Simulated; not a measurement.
```
Zr O
1.0
     2.66175   -2.66175    0.00000
     2.66175    2.66175    0.00000
     0.00000    0.00000    4.81650
Zr O
2 4
Direct
  0.00000 0.00000 0.00000
  0.50000 0.50000 0.50000
  0.00000 0.50000 0.25000
  0.50000 0.00000 0.75000
  0.50000 0.00000 0.25000
  0.00000 0.50000 0.75000
```

Space group I4/mmm; changed on purpose from its base cell (strain +0.050 along x and y, -0.050 along z, atoms carried along); computed pressure about −8 GPa in this cell.

These are results of DFT r2SCAN, scalar-relativistic, plane waves, PAW, not measurements.

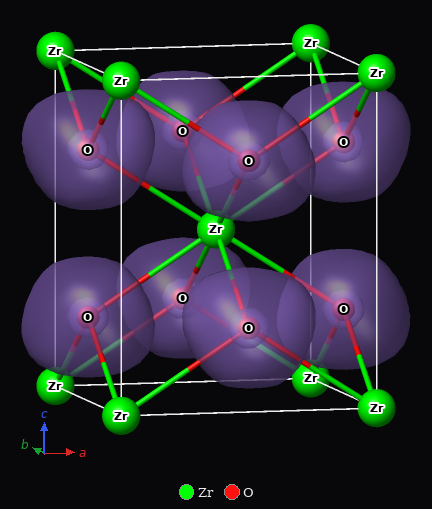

ZrO2. Isosurface of the ELF at 0.6 (purple), seen slightly off an axis. Only the valence region is drawn (cores and ρ < 0.01 e/Å³ removed). Sticks mark near contacts.

> Where are the electrons localised?

The ELF exceeds this value in four regions wrapped around O (the valence shell of each), counted in one cell of 6 atoms. Regions shared between cells count once. Along the contacts the grid gives the following. Zr–O (2.23 Å): the ELF peaks at about 0.85 in the valence shell of O, 0.6 Å from its nucleus, and drops to about 0.15 between the two atoms: no localised pair shows between them.

> Does the calculation give a band gap?

It is gapped, with a Kohn–Sham gap of 2.5 eV on the k-point mesh (the band edges may lie off the mesh, which would make the gap smaller).

Run time: the r2SCAN single point behind this (3 atoms in its input) took 15 s on one thread of Intel Xeon at 2.5 GHz (Skylake/Cascade Lake), with a peak memory of 0.45 GiB. The command was `dft run input.yaml --threads 1 --pin off --max-ram 2560MiB --backend cpu --events-out ev --progress --plain --runs-dir out`. The host was shared with other jobs. The program was a development build.
